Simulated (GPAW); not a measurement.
# NaI (Fm-3m) in GPAW: convergence with smearing width (eV)

Aim: find how far smearing width (eV) must go before the results for NaI settle, at PBEsol. This setting moves, with any that are tied to it; all else stays.

Everything below comes from runs of GPAW 26.7.0. Logs are shortened: lines on timing, memory, paths and dates and some standing lists are left out, and cuts for length are marked. The log counts tension as positive stress, the text compression.

## 1. The crystal as given

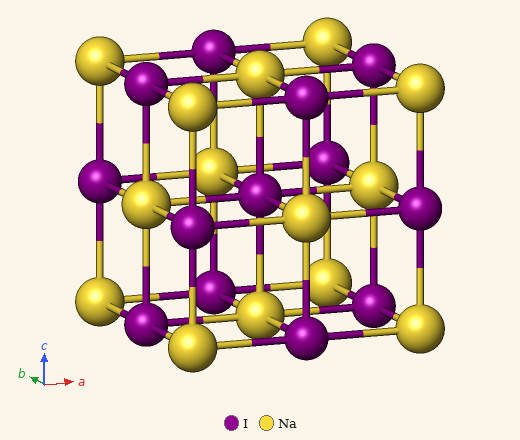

The structure, seen slightly off an axis (iodine purple, sodium yellow).

## 2. With smearing width (eV) 0.5

run.py

```python
from ase.dft.bandgap import bandgap
from ase.io import read, write
from ase.units import GPa
from gpaw import GPAW, PW, setup_paths

setup_paths.insert(0, '.')

atoms = read('POSCAR')

calc = GPAW(mode=PW(800),
            xc='PBEsol',
            kpts={'size': (7, 7, 7), 'gamma': True},
            occupations={'name': 'methfessel-paxton', 'width': 0.5, 'order': 1},
            nbands=15,
            convergence={'density': 1e-05, 'energy': 1e-05},
            maxiter=100,
            txt='gpaw.txt')
atoms.calc = calc
energy = atoms.get_potential_energy()
forces = atoms.get_forces()
stress = atoms.get_stress()
calc.write('gs.gpw')
write('result.traj', atoms)
print(f'Energy: {energy:.6f} eV')
print('Forces (eV/A):')
print(forces.round(4))
print('Stress (GPa):', (stress / GPa).round(3))
print('Fermi level:', round(calc.get_fermi_level(), 4), 'eV')
print(f'Gap: {bandgap(calc)[0]:.4f} eV, direct: {bandgap(calc, direct=True)[0]:.4f} eV')
```

POSCAR

```
NaI
1.0
    0.0000000000      3.2364000000      3.2364000000
    3.2364000000      0.0000000000      3.2364000000
    3.2364000000      3.2364000000      0.0000000000
I Na
1 1
Direct
    0.5000000000      0.5000000000      0.5000000000
    0.0000000000      0.0000000000      0.0000000000
```

Potentials or basis: PAW data sets generated in the run's folder for this functional, pw.

Command:

```bash
$ gpaw-setup -f PBEsol I Na
$ OMP_NUM_THREADS=1 python run.py
```

It took 20 s on 1 thread of Arm Neoverse V1, shared host; peak memory 0.19 GiB.

Results:

* Free energy: -5.6420 eV
* Pressure: -0.6 GPa
* Band gap on the k mesh: 3.53 eV, direct

## 3. With smearing width (eV) 0.3

run.py: that of step 2 with these lines changed.

```diff
@@ -12,3 +12,3 @@
             kpts={'size': (7, 7, 7), 'gamma': True},
-            occupations={'name': 'methfessel-paxton', 'width': 0.5, 'order': 1},
+            occupations={'name': 'methfessel-paxton', 'width': 0.3, 'order': 1},
             nbands=15,
```

POSCAR is that of step 2.

Potentials or basis: PAW data sets generated in the run's folder for this functional, pw.

Command:

```bash
$ gpaw-setup -f PBEsol I Na
$ OMP_NUM_THREADS=1 python run.py
```

Wall time 20 s (1 thread of Arm Neoverse V1, shared host); peak memory 0.19 GiB.

What came out:

- Free energy: -5.6674 eV
- Pressure: -0.5 GPa
- Band gap on the k mesh: 3.52 eV, direct

## 4. With smearing width (eV) 0.2

run.py: that of step 3 with these lines changed.

```diff
@@ -12,3 +12,3 @@
             kpts={'size': (7, 7, 7), 'gamma': True},
-            occupations={'name': 'methfessel-paxton', 'width': 0.3, 'order': 1},
+            occupations={'name': 'methfessel-paxton', 'width': 0.2, 'order': 1},
             nbands=15,
```

POSCAR is that of step 3.

Command:

```bash
$ gpaw-setup -f PBEsol I Na
$ OMP_NUM_THREADS=1 python run.py
```

It took 20 s on 1 thread of Arm Neoverse V1, shared host; peak memory 0.19 GiB.

Results (log left out):

| Quantity | Value |
| --- | --- |
| Free energy | -5.6674 eV |
| Pressure | -0.5 GPa |
| Band gap on the k mesh | 3.52 eV, direct |

## 5. With smearing width (eV) 0.15

run.py: that of step 4 with these lines changed.

```diff
@@ -12,3 +12,3 @@
             kpts={'size': (7, 7, 7), 'gamma': True},
-            occupations={'name': 'methfessel-paxton', 'width': 0.2, 'order': 1},
+            occupations={'name': 'methfessel-paxton', 'width': 0.15, 'order': 1},
             nbands=15,
```

POSCAR is that of step 4.

Command:

```bash
$ gpaw-setup -f PBEsol I Na
$ OMP_NUM_THREADS=1 python run.py
```

Wall time 19 s (1 thread of Arm Neoverse V1, shared host); peak memory 0.19 GiB.

It converged, with:

| Quantity | Value |
| --- | --- |
| Free energy | -5.6674 eV |
| Pressure | -0.5 GPa |
| Band gap on the k mesh | 3.52 eV, direct |

## 6. With smearing width (eV) 0.1

run.py: that of step 5 with these lines changed.

```diff
@@ -12,3 +12,3 @@
             kpts={'size': (7, 7, 7), 'gamma': True},
-            occupations={'name': 'methfessel-paxton', 'width': 0.15, 'order': 1},
+            occupations={'name': 'methfessel-paxton', 'width': 0.1, 'order': 1},
             nbands=15,
```

POSCAR is that of step 5.

Potentials or basis: PAW data sets generated in the run's folder for this functional, pw.

Command:

```bash
$ gpaw-setup -f PBEsol I Na
$ OMP_NUM_THREADS=1 python run.py
```

It took 19 s on 1 thread of Arm Neoverse V1, shared host; peak memory 0.19 GiB.

Results (log left out):

- Free energy: -5.6674 eV
- Pressure: -0.5 GPa
- Band gap on the k mesh: 3.52 eV, direct

## 7. With smearing width (eV) 0.05

run.py: that of step 6 with these lines changed.

```diff
@@ -12,3 +12,3 @@
             kpts={'size': (7, 7, 7), 'gamma': True},
-            occupations={'name': 'methfessel-paxton', 'width': 0.1, 'order': 1},
+            occupations={'name': 'methfessel-paxton', 'width': 0.05, 'order': 1},
             nbands=15,
```

POSCAR is that of step 6.

Command:

```bash
$ gpaw-setup -f PBEsol I Na
$ OMP_NUM_THREADS=1 python run.py
```

It took 20 s on 1 thread of Arm Neoverse V1, shared host; peak memory 0.19 GiB.

Results (log left out):

```yaml
Free_energy: -5.6674 eV
Pressure: -0.5 GPa
Band_gap_on_the_k_mesh: 3.52 eV, direct
```

## 8. With smearing width (eV) 0.025

run.py: that of step 7 with these lines changed.

```diff
@@ -12,3 +12,3 @@
             kpts={'size': (7, 7, 7), 'gamma': True},
-            occupations={'name': 'methfessel-paxton', 'width': 0.05, 'order': 1},
+            occupations={'name': 'methfessel-paxton', 'width': 0.025, 'order': 1},
             nbands=15,
```

POSCAR is that of step 7.

Command:

```bash
$ gpaw-setup -f PBEsol I Na
$ OMP_NUM_THREADS=1 python run.py
```

It took 19 s on 1 thread of Arm Neoverse V1, shared host; peak memory 0.19 GiB.

It converged, with:

- Free energy: -5.6674 eV
- Pressure: -0.5 GPa
- Band gap on the k mesh: 3.52 eV, direct

## 9. With smearing width (eV) 0.01

run.py: that of step 8 with these lines changed.

```diff
@@ -12,3 +12,3 @@
             kpts={'size': (7, 7, 7), 'gamma': True},
-            occupations={'name': 'methfessel-paxton', 'width': 0.025, 'order': 1},
+            occupations={'name': 'methfessel-paxton', 'width': 0.01, 'order': 1},
             nbands=15,
```

POSCAR is that of step 8.

Potentials or basis: PAW data sets generated in the run's folder for this functional, pw.

Command:

```bash
$ gpaw-setup -f PBEsol I Na
$ OMP_NUM_THREADS=1 python run.py
```

gpaw.txt:

```text
__  _  _
 | _ |_)|_||  |
 |__||  | ||/\| - 26.7.0

Input parameters:
  mode=PW(ecut=800.0),
  convergence={'density': 1e-05, 'energy': 1e-05},
  kpts=MonkhorstPack(size=(7, 7, 7), gamma=True),
  maxiter=100,
  nbands=15,
  occupations=Occupations(name='methfessel-paxton', width=0.01, order=1),
  xc=XC(name='PBEsol')

Diagonalizing LCAO Hamiltonian
Converting LCAO to pw mode

                 I

       Na

Atoms  # Å, Bohr magnetons
|   | symbol |        x |        y |        z |    initial magnetic moments |
|---|--------|----------|----------|----------|-----------------------------|
| 0 |      I | 3.236400 | 3.236400 | 3.236400 | ( 0.0000,  0.0000,  0.0000) |
| 1 |     Na | 0.000000 | 0.000000 | 0.000000 | ( 0.0000,  0.0000,  0.0000) |

Unit cell  # Å
| periodic |        x |        y |        z |  lengths |    angles |
|----------|----------|----------|----------|----------|-----------|
|      yes | 0.000000 | 3.236400 | 3.236400 | 4.576961 | 60.000000 |
|      yes | 3.236400 | 0.000000 | 3.236400 | 4.576961 | 60.000000 |
|      yes | 3.236400 | 3.236400 | 0.000000 | 4.576961 | 60.000000 |

Number of symmetries: 48
Symmetry operations  # r_c * U_cc + t_c -> r_c
|    | kind |            matrix            |
|----|------|------------------------------|
|  0 |  σ   |  1, 0, 0,  1, 0,-1,  1,-1, 0 |
|  1 |  C2  |  1, 0, 0,  1,-1, 0,  1, 0,-1 |
|  2 |  E   |  1, 0, 0,  0, 1, 0,  0, 0, 1 |
|  3 |  σ   |  1, 0, 0,  0, 0, 1,  0, 1, 0 |
|  4 |  C4  |  1, 0,-1,  1, 0, 0,  1,-1, 0 |
|  5 |  S6  |  1, 0,-1,  1,-1, 0,  1, 0, 0 |
|  6 |  σ   |  1, 0,-1,  0, 1,-1,  0, 0,-1 |
|  7 |  C3  |  1, 0,-1,  0, 0,-1,  0, 1,-1 |
|  8 |  S6  |  1,-1, 0,  1, 0, 0,  1, 0,-1 |
|  9 |  C4  |  1,-1, 0,  1, 0,-1,  1, 0, 0 |
| 10 |  C3  |  1,-1, 0,  0,-1, 1,  0,-1, 0 |
| 11 |  σ   |  1,-1, 0,  0,-1, 0,  0,-1, 1 |
| 12 |  σ   |  0, 1, 0,  1, 0, 0,  0, 0, 1 |
| 13 |  C4  |  0, 1, 0,  0, 1,-1, -1, 1, 0 |
| 14 |  C3  |  0, 1, 0,  0, 0, 1,  1, 0, 0 |
| 15 |  S6  |  0, 1, 0, -1, 1, 0,  0, 1,-1 |
| 16 |  C2  |  0, 1,-1,  1, 0,-1,  0, 0,-1 |
| 17 |  σ   |  0, 1,-1,  0, 1, 0, -1, 1, 0 |
| 18 |  S4  |  0, 1,-1,  0, 0,-1,  1, 0,-1 |
| 19 |  C4  |  0, 1,-1, -1, 1, 0,  0, 1, 0 |
| 20 |  C3  |  0, 0, 1,  1, 0, 0,  0, 1, 0 |
| 21 |  σ   |  0, 0, 1,  0, 1, 0,  1, 0, 0 |
| 22 |  S6  |  0, 0, 1,  0,-1, 1, -1, 0, 1 |
| 23 |  C4  |  0, 0, 1, -1, 0, 1,  0,-1, 1 |
| 24 |  S4  |  0, 0,-1,  1, 0,-1,  0, 1,-1 |
| 25 |  C3  |  0, 0,-1,  0, 1,-1,  1, 0,-1 |
| 26 |  C2  |  0, 0,-1,  0,-1, 0, -1, 0, 0 |
| 27 |  S6  |  0, 0,-1, -1, 0, 0,  0,-1, 0 |
| 28 |  S4  |  0,-1, 1,  1,-1, 0,  0,-1, 0 |
| 29 |  C4  |  0,-1, 1,  0, 0, 1, -1, 0, 1 |
| 30 |  C2  |  0,-1, 1,  0,-1, 0,  1,-1, 0 |
| 31 |  σ   |  0,-1, 1, -1, 0, 1,  0, 0, 1 |
| 32 |  C3  |  0,-1, 0,  1,-1, 0,  0,-1, 1 |
| 33 |  S6  |  0,-1, 0,  0, 0,-1, -1, 0, 0 |
| 34 |  S4  |  0,-1, 0,  0,-1, 1,  1,-1, 0 |
| 35 |  C2  |  0,-1, 0, -1, 0, 0,  0, 0,-1 |
| 36 |  C2  | -1, 1, 0,  0, 1, 0,  0, 1,-1 |
| 37 |  S6  | -1, 1, 0,  0, 1,-1,  0, 1, 0 |
| 38 |  S4  | -1, 1, 0, -1, 0, 1, -1, 0, 0 |
| 39 |  C3  | -1, 1, 0, -1, 0, 0, -1, 0, 1 |
| 40 |  S6  | -1, 0, 1,  0, 0, 1,  0,-1, 1 |
| 41 |  C2  | -1, 0, 1,  0,-1, 1,  0, 0, 1 |
| 42 |  C3  | -1, 0, 1, -1, 1, 0, -1, 0, 0 |
| 43 |  S4  | -1, 0, 1, -1, 0, 0, -1, 1, 0 |
| 44 |  C2  | -1, 0, 0,  0, 0,-1,  0,-1, 0 |
| 45 |  i   | -1, 0, 0,  0,-1, 0,  0, 0,-1 |
| 46 |  σ   | -1, 0, 0, -1, 1, 0, -1, 0, 1 |
| 47 |  C2  | -1, 0, 0, -1, 0, 1, -1, 1, 0 |

BZ-sampling:
  Number of BZ points: 343
  Number of IBZ points: 20

  Monkhorst-Pack size: [7, 7, 7]
  Monkhorst-Pack shift: [0, 0, 0]

K-points  # in reciprocal-cell coordinates
|     |                                coordinates |     weight |
|-----|--------------------------------------------|------------|
|   0 | (  0.00000000,   0.00000000,   0.00000000) | 0.00291545 |
|   1 | (  0.14285714,   0.14285714,   0.00000000) | 0.01749271 |
|   2 | (  0.14285714,   0.14285714,   0.14285714) | 0.02332362 |
|   3 | (  0.28571429,   0.14285714,   0.14285714) | 0.03498542 |
|   4 | (  0.28571429,   0.28571429,   0.00000000) | 0.01749271 |
|   5 | (  0.28571429,   0.28571429,   0.14285714) | 0.06997085 |
|   6 | (  0.28571429,   0.28571429,   0.28571429) | 0.02332362 |
|   7 | (  0.42857143,  -0.28571429,  -0.28571429) | 0.03498542 |
|   8 | (  0.42857143,   0.28571429,  -0.42857143) | 0.13994169 |
|   9 | (  0.42857143,   0.28571429,  -0.28571429) | 0.06997085 |
| ... |                                            |            |
|  19 | (  0.42857143,   0.42857143,   0.42857143) | 0.02332362 |

Plane wave coefficients: 3512
Cutoff: 800.0 eV

Spin-components: 1 (collinear spins)
Bands:           15
Projectors:      10
Spin-degeneracy: 2
Datatype:        complex128

Parallelization:
  kpt:    1
  domain: 1
  band:   1

Density:
  Valence electrons: 14.0
  Components: 1
  Grid points: [30 30 30]
  Charge: 0.0  # |e|

Potential:
  Grid points: [30 30 30]

species:
  I:
    name:    Iodine
    Z:       53.0
    valence: 7
    core:    46
    charge:  0.0  # [|e|]
    compensation charges:
      type: gauss
      rc: 0.37  # [Å]
      lmax: 2
    cutoffs:
      filter: 2.06  # [Å]
      core: 2.90  # [Å]
    projectors
    | kind |    occ | energy [eV] | rcut [Å] |
    |------|--------|-------------|----------|
    |   5s |  2.000 |     -17.423 |    1.164 |
    |   5p |  5.000 |      -7.100 |    1.164 |
    |    s |        |       9.788 |    1.164 |
    |    p |        |      20.112 |    1.164 |
    |    d |        |       0.000 |    1.164 |

    Using partial waves for I as LCAO basis

  Na:
    name:    Sodium
    Z:       11.0
    valence: 7
    core:    4
    charge:  0.0  # [|e|]
    compensation charges:
      type: gauss
      rc: 0.37  # [Å]
      lmax: 2
    cutoffs:
      filter: 2.17  # [Å]
      core: 2.59  # [Å]
    projectors
    | kind |    occ | energy [eV] | rcut [Å] |
    |------|--------|-------------|----------|
    |   3s |  1.000 |      -2.705 |    1.201 |
    |   2p |  6.000 |     -28.654 |    1.217 |
    |   3p |  0.000 |      -0.730 |    1.217 |
    |    s |        |      24.506 |    1.201 |
    |    d |        |       0.000 |    1.238 |

    Using partial waves for Na as LCAO basis

Reference energy: -197867.982804  # eV

eigensolver:
  PPCG
  Converge bands: occupied
  niter=2

density mixing:
  MSR1-Mixer
  Pratt-step length: 0.05
  Maximum mixing coefficient: 0.75
  Old densities: 10
  SVD Regularization: 0.005
  Good broyden scale: 1.0
  Trust region scale: 1.0
  Backstep threshold: 4.0
  History deletion threshold: 6.0
  Fourier metric: weight=20.0, sigma=0.015

occupation numbers:
  Methfessel-Paxton:
    width: 0.0100  # eV
    order: 1

poisson solver:
  ecut: 6400.0  # eV

xc functional:
  name: PBEsol with 2 nearest neighbor stencil

convergence criteria:
- Maximum integral of absolute [dens]ity change: 1e-05 electrons / valence electron
- Maximum [total energy] change in last 3 cyles: 1e-05 eV / valence electron
- Maximum integral of absolute [eigenst]ate change: 4e-08 eV^2 / valence electron
maximum number of iterations: 100

SCF iterations
|iter     | |      energy | eigst |  dens |
|---------|-|-------------|-------|-------|
|iter:   1| |   -5.675591 | -0.95 |       |
|iter:   2| |   -5.673714 | -3.23 | -1.47 |
|iter:   3| |   -5.666023 | -3.02 | -1.49 |
|iter:   4| |   -5.667291 | -4.17 | -2.08 |
|iter:   5| |   -5.667394 | -5.31 | -2.80 |
|iter:   6| |   -5.667403c| -6.26 | -3.38 |
|iter:   7| |   -5.667403c| -7.81c| -4.39 |
|iter:   8| |   -5.667403c| -8.13c| -5.02c|

Converged in 8 steps
Energy contributions relative to reference atoms: (reference = -197867.982804)

Energy contributions:
  Kinetic:           7.885708
  Coulomb:          -8.012482
  Zero:             -0.045896
  External:          0.000000
  Xc:               -5.494733
  Entropy:           0.000000
  Spinorbit:         0.000000
  ----------------------------
  Free energy:      -5.667403
  Extrapolated:     -5.667403

dipole moment: (-6.049373, -6.049373, -6.049373)  # |e|*Ang

Fermi level: 2.243
Eigenvalues  # (at kpt = [0.000, 0.000, 0.000])
| band index |      eig [eV] | occ [0-2] |
|------------|---------------|-----------|
|          0 |       -21.668 |     2.000 |
|          1 |       -21.668 |     2.000 |
|          2 |       -21.668 |     2.000 |
|          3 |       -10.422 |     2.000 |
|          4 |         0.615 |     2.000 |
|          5 |         0.615 |     2.000 |
|          6 |         0.615 |     2.000 |
|          7 |         4.138 |     0.000 |
|          8 |         8.496 |     0.000 |
|          9 |         8.496 |     0.000 |
|         10 |         8.496 |     0.000 |
|         11 |        10.394 |     0.000 |
|         12 |        10.394 |     0.000 |
|         13 |        10.989 |     0.000 |
|         14 |        12.224 |     0.000 |

Gap: 3.523 eV
Transition (v -> c):
  (s=0, k=0, n=6, [0.00, 0.00, 0.00]) -> (s=0, k=0, n=7, [0.00, 0.00, 0.00])
No difference between direct/indirect transitions

Forces  # eV/Ang
|        x |        y |        z |
|----------|----------|----------|
|  0.00000 | -0.00000 |  0.00000 |  # I    0
| -0.00000 | -0.00000 | -0.00000 |  # Na   1

Stress tensor  # eV/Ang^3
|         x |         y |         z |
|-----------|-----------|-----------|
|  0.003075 | -0.000000 | -0.000000 |
| -0.000000 |  0.003075 | -0.000000 |
| -0.000000 | -0.000000 |  0.003075 |

# Writing to gs.gpw (mode='')
```

Wall time 19 s (1 thread of Arm Neoverse V1, shared host); peak memory 0.19 GiB.

What came out:

```
Free energy            : -5.6674 eV
Pressure               : -0.5 GPa
Band gap on the k mesh : 3.52 eV, direct
```

## 10. The series at a glance

```tsv
smearing width (eV)	energy less the tightest run, at zero smearing (meV/atom)	pressure (GPa)	SCF cycles	CPU time (s)	peak memory (GiB)
0.5	3.58	-0.62	8	20	0.19
0.3	0.00	-0.49	8	20	0.19
0.2	0.00	-0.49	8	20	0.19
0.15	0.00	-0.49	8	19	0.19
0.1	0.00	-0.49	8	19	0.19
0.05	0.00	-0.49	8	20	0.19
0.025	0.00	-0.49	8	19	0.19
0.01	0.00	-0.49	8	19	0.19
```

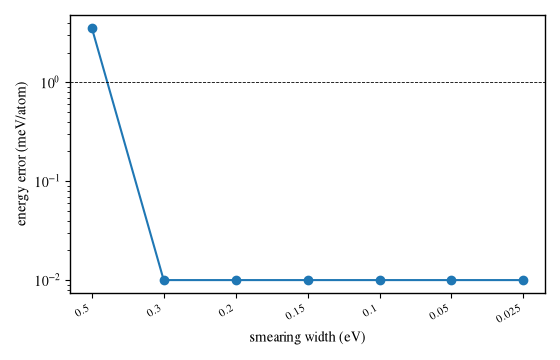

Size of the energy error against the tightest run, which is left out; errors under 0.01 meV/atom are drawn at 0.01, and the dashed line marks 1 meV/atom.

Against the tightest run, the energy stays within 1 meV/atom from 0.3 on; the pressure stays within 0.1 GPa from 0.3 on. The tightest run that finished is the yardstick and may itself not be fully converged.

Caveats: this smearing can pin the Fermi level at a band edge; spin-orbit coupling is left out, which moves the levels of the heavy elements.
